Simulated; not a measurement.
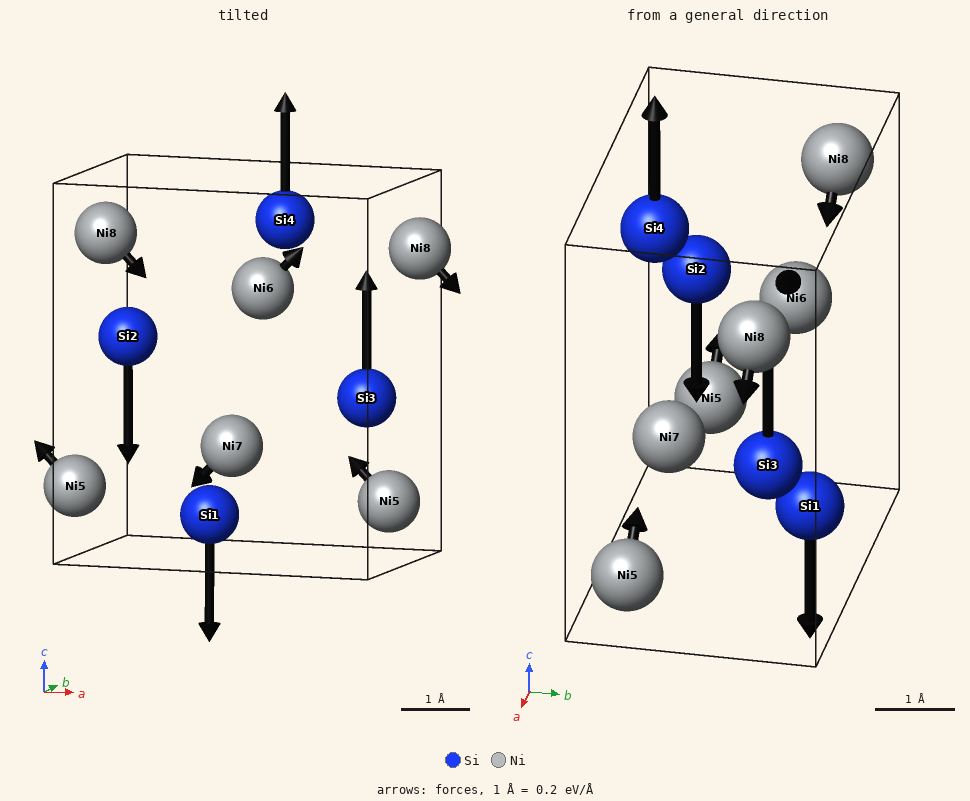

Structure drawing (spheres-only), viewed slightly off an axis and from a general direction. The lines enclose the simulation cell; boundary atoms appear with their images. The arrows are the computed forces on the atoms.

System: SiNi. The calculation used DFT PBEsol, scalar-relativistic, plane waves, PAW, with a kinetic-energy cutoff of 420 eV, an 8×12×8 grid in reciprocal space, Gaussian smearing of 0.15 eV, no spin polarisation (a spin-restricted run, not always the ground state).

### Is this an equilibrium geometry?

No. The atoms still feel forces of up to about 0.3 eV/Å, far above a usual threshold of 0.01 to 0.03 eV/Å.

### Find the atom with the largest force.

All Si atoms, about 0.3 eV/Å.

### How large is the mean force on each element?

Mean magnitudes: about Si 0.3 eV/Å, Ni 0.096 eV/Å.

Its origin is a measured structure from the Crystallography Open Database. The cell was then strained or its atoms displaced on purpose. A calculation with the program used it as input.

Cost: the PBEsol single point behind this (8 atoms in its input) needed 19 s (wall time) on 2 threads of Intel Xeon Platinum 8375C (Ice Lake), with a peak memory of 0.88 GiB. The host was shared with other jobs. The program was a development build.
